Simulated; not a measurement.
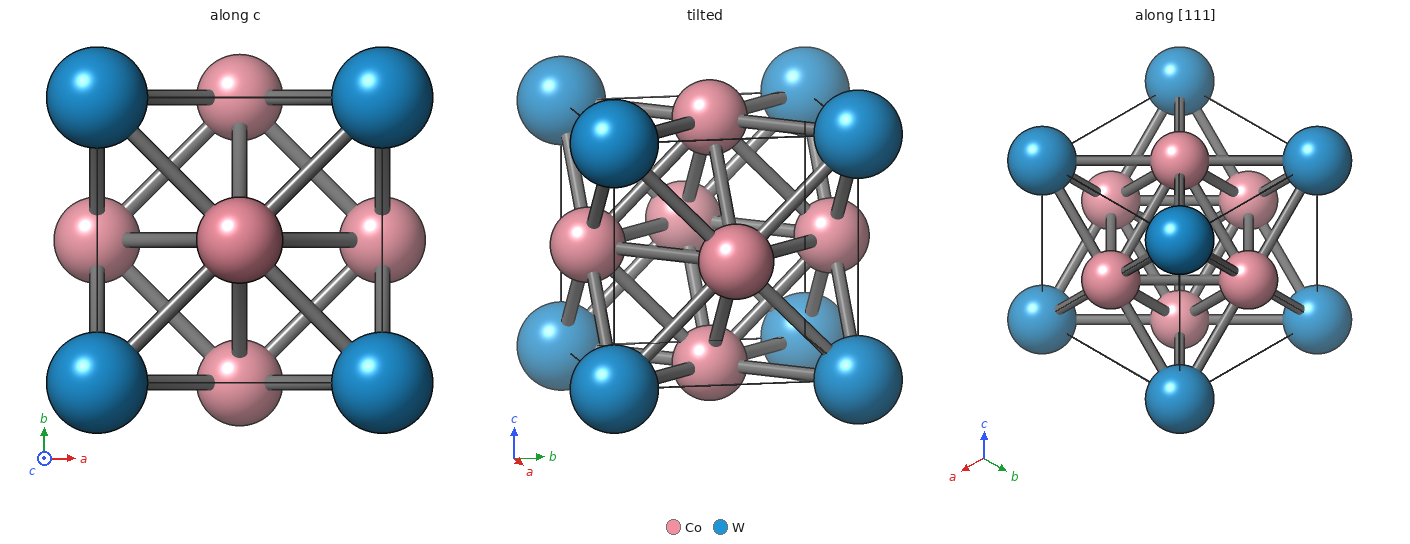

Structure drawing (ball-and-stick), viewed along the c axis, slightly off an axis and along [111]. The wireframe shows the conventional unit cell. Cell: a = 3.567 Å, b = 3.567 Å, c = 3.567 Å, α = 90.00°, β = 90.00°, γ = 90.00°.

State composition, symmetry and coordination.

The structure is one of Co$_{3}$W. Symmetry: Pm-3m (No. 221), primitive cubic lattice. Type of structure: Cu₃Au (L1₂) type. Counting shared atoms by their share gives 3 Co, 1 W, or 4 atoms. The neighbours of Co are eight Co and four W in a cuboctahedral arrangement (about 2.5 Å to Co, 2.5 Å to W). W is linked to twelve Co in a cuboctahedral arrangement at about 2.5 Å. The bonds build a three-dimensional framework.

Origin of the cell: a structure listed in the Materials Project. Earlier steps of the study, as a rule a relaxation of our own, may have changed the cell and positions, so they can lie some per cent off the listed ones. It went into a calculation with the program.

At this level of theory the run's own cell isn't at rest (stretched, at -4 GPa), so its distances can differ from those at equilibrium, the more so the softer the solid.

Cost: a run of the PBEsol single point behind this (4 atoms in its input) took 84 s (wall time) on one thread of Arm Neoverse V1, with a peak memory of 0.74 GiB. The command was `dft run input.yaml --threads 1 --pin off --max-ram 2560MiB --backend cpu --events-out ev --progress --plain --runs-dir out`. The host was shared, and the program was a development build.
